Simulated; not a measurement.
System: CsI, space group Pm-3m (No. 221).

Input file:
```
crystal:
  lattice:
    - [3.6543643405, 0.0, 0.0]
    - [0.0, 3.6543643405, 0.0]
    - [0.0, 0.0, 3.6543643405]
  atoms:
    - { symbol: Cs, position: [0.0, 0.0, 0.0] }
    - { symbol: I, position: [0.5, 0.5, 0.5] }
basis:
  ecutwfc: 420
kpoints:
  mp_grid: { grid: [8, 8, 8] }
hamiltonian:
  xc: pbesol
scf:
  occupations: { method: fixed }
output:
  eigenvalues: true
phonons:
  method: dfpt
  dielectric: true
  rigid_motions: translations
  eigenvectors: true
```

Run as:
```bash
dft run input.yaml --threads 1 --pin off --max-ram 1228MiB --backend cpu --events-out ev --progress --plain --runs-dir out
```

How it was computed, with an electronic-structure code: optical phonons of an insulator on the approach to the zone centre along x, y and z with the field of polar modes, imaginary frequencies are negative; plane waves with PAW datasets. Level: PBEsol, no spin polarisation.

- wave cutoff: 420 eV
- k mesh: 8×8×8
- occupations: fixed
- pressure: 40 GPa

Predict the polar optical modes, transverse and longitudinal, approaching the zone centre along x.

The transverse (TO, twofold) lines lie at 192.6 and the longitudinal (LO) ones at 205.7 cm⁻¹, the same along x, y and z by the cubic symmetry.

```
at  frequency (cm⁻¹)  degeneracy  dipole strength ((D/Å)²/amu)
 x             192.6           2                          1.69
 x             205.7           1                         0.844
```

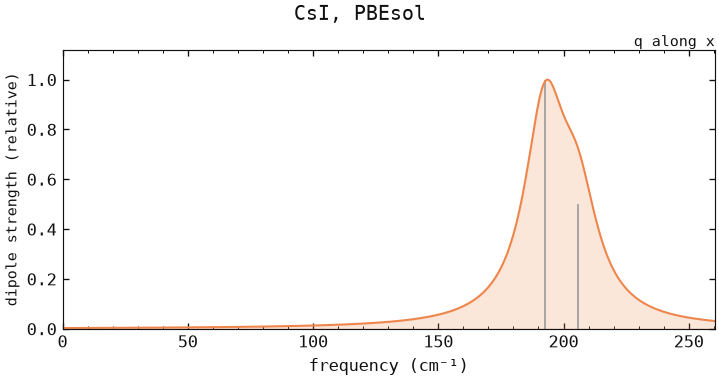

Lines are broadened by Lorentzians of 20 cm⁻¹ full width; the spectrum is scaled to its strongest line.

Keep in mind: response not fully shown to be converged on the k mesh.

The PBEsol phonon run behind this took 67 s of wall time on one thread of Intel Xeon Platinum 8259CL (Skylake/Cascade Lake), with a peak memory of 0.67 GiB. The host was shared with other jobs. The program was a development build.
